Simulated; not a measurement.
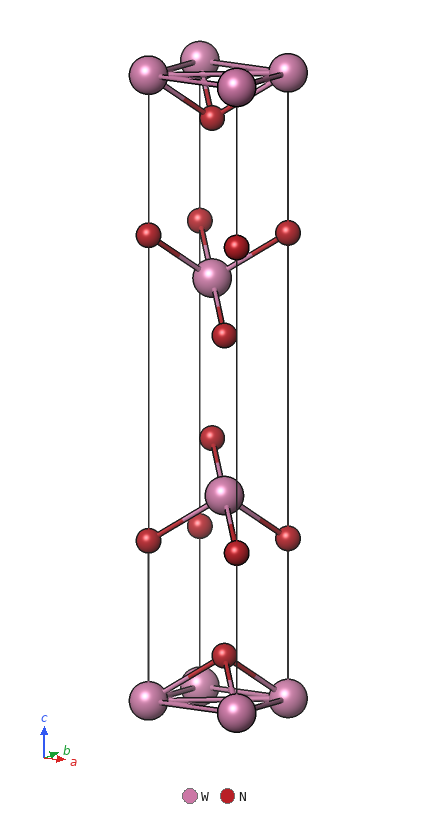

The image is a ball-and-stick drawing of a crystal, viewed slightly off an axis. One conventional unit cell is outlined, and atoms on its boundary appear in each equivalent place.

The cell is given by a = 2.97 Å, b = 2.97 Å, c = 13.25 Å, α = 90.00°, β = 90.00°, γ = 120.00°.

Work out the formula from the picture.

Answer. WN2. The cell holds 3 W, 6 N, counting shared atoms by their share.

Lattice type?

Answer. Rhombohedral (trigonal R) lattice; the crystal system is trigonal.

Determine the space group.

Answer. R-3m (No. 166), with W on 3a and N on 6c.

The cell started as a structure as deposited in the Crystallography Open Database. Earlier steps of the study may have refined or changed the cell and positions. It was the input of a calculation with the program.

Cost: the LDA+D3(BJ) phonon run behind this took 89 s on one thread of Intel Xeon Platinum 8488C (Sapphire Rapids), with a peak memory of 1.1 GiB. The host was shared with other jobs. The program was a development build.
